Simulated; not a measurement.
# LiGaO2: what the fields show

```
CELL_PARAMETERS angstrom
2.92097 -5.05927 0.00000
-2.92097 -5.05927 0.00000
0.00000 -3.37285 -4.83802
ATOMIC_POSITIONS crystal
Li 0.49961 0.98859 0.99517
Li 0.97198 0.98912 0.03279
Li 0.98767 0.50318 0.99565
Li 0.49393 0.51546 0.00527
Ga 0.99778 0.50625 0.49069
Ga 0.50820 0.49818 0.49175
Ga 0.49465 0.00216 0.50130
Ga 0.99412 0.99831 0.50929
O 0.74229 0.23221 0.27397
O 0.24620 0.22290 0.29733
O 0.23108 0.76234 0.26546
O 0.75923 0.72910 0.27715
O 0.28158 0.73296 0.72425
O 0.76817 0.76276 0.73200
O 0.75678 0.25275 0.73628
O 0.25789 0.28519 0.71138
```

Space group P1; not relaxed (largest force 1.7 eV/Å); computed pressure about 6 GPa in this cell.

Method: DFT PBE, scalar-relativistic, plane waves, PAW.

In a PAW calculation such maps are meaningful between the atoms, not at the nuclei.

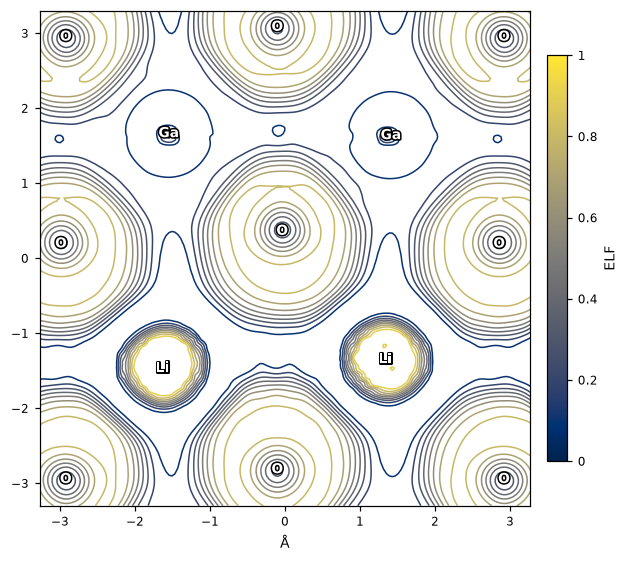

Figure 1. ELF on the (011) plane of the conventional cell.

### Read the bonding off the picture.

- The plane passes through Li, Ga and O nuclei.
- Ga–O (1.88 Å): the ELF peaks at about 0.80 in the valence shell of O, 0.6 Å from its nucleus, and is about 0.35 at the midpoint.
- Li–O (1.97 Å): the ELF peaks at about 0.85 in the valence shell of O, 0.6 Å from its nucleus, and falls to about 0.05 next to Li (a largely ionic contact).
- Ga–O (1.93 Å): the ELF peaks at about 0.80 in the valence shell of O, 0.6 Å from its nucleus, and is about 0.35 at the midpoint.
- Ga–O (2.00 Å): the ELF peaks at about 0.80 in the valence shell of O, 0.6 Å from its nucleus, and is about 0.30 at the midpoint.
- Ga–O (2.03 Å): the ELF peaks at about 0.80 in the valence shell of O, 0.6 Å from its nucleus, and is about 0.30 at the midpoint: no shared electron pair shows on this line.
- The features right at Li lie inside the PAW spheres, where the map follows smoothed inner orbitals and isn't to be read closely.

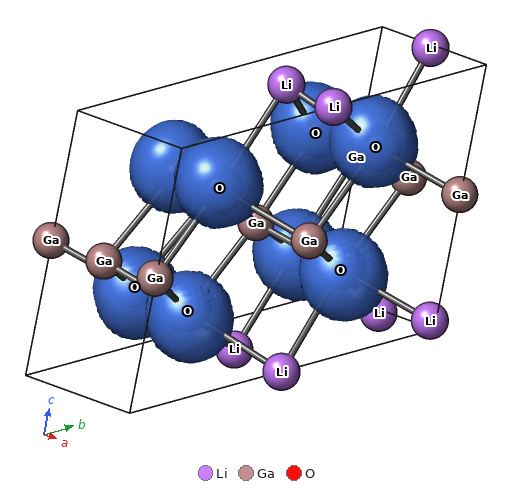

Figure 2. Isosurface of the ELF at 0.75 (blue), seen slightly off an axis. Only the valence region is drawn (cores and ρ < 0.01 e/Å³ removed). Sticks mark near contacts.

### Identify the bonds, lone pairs and shells in this picture.

At this value the surface marks out eight regions wrapped around O (the valence shell of each), counted in one cell of 16 atoms. Any copies at cell faces, edges or corners count once.

### Does the calculation give a band gap?

It is gapped, with a Kohn–Sham gap of 3.9 eV at the computed k-points, an upper bound to the gap of this method.

The PBE single point behind this (16 atoms in its input) took 19 s of wall time on 4 threads (processor not recorded). Launch command: `dft run input.yaml --threads 4 --pin off --max-ram 5120MiB --backend cpu --events-out ev --progress --plain --runs-dir out`. The program was a development build.
